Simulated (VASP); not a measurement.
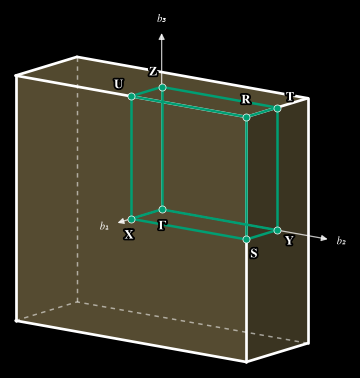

The figure shows the first Brillouin zone with its special points and a band path. Crystal: GeSe, the end point of a relaxation with VASP Kohn-Sham DFT of a periodic cell, PBE, VASP PAW PBE potentials, minimal, release 54 in VASP 6.6.1. Geometry calculated from the standardised cell; symmetry tolerance 0.002 Å.

Labels and path follow the convention of Hinuma et al. (2017), as computed by seekpath; the arrows show the directions of the reciprocal primitive vectors b₁, b₂, b₃.

### What lattice type do the shape and the labels point to?

A primitive orthorhombic lattice (oP; extended symbol oP1). The zone is a parallelepiped in its combinatorial type: 6 faces (6 with 4 edges), 12 edges, 8 vertices.

### Write the standard path through the labelled points.

Γ–X–S–Y–Γ–Z–U–R–T–Z | X–U | Y–T | S–R

The PBE cell relaxation behind this (8 atoms in its input) needed 22 min of wall time on one MPI rank of Intel Xeon Platinum 8488C (Sapphire Rapids). The command was `mpirun -np 1 vasp_std > vasp.out`. The host was shared, so the time is rough.
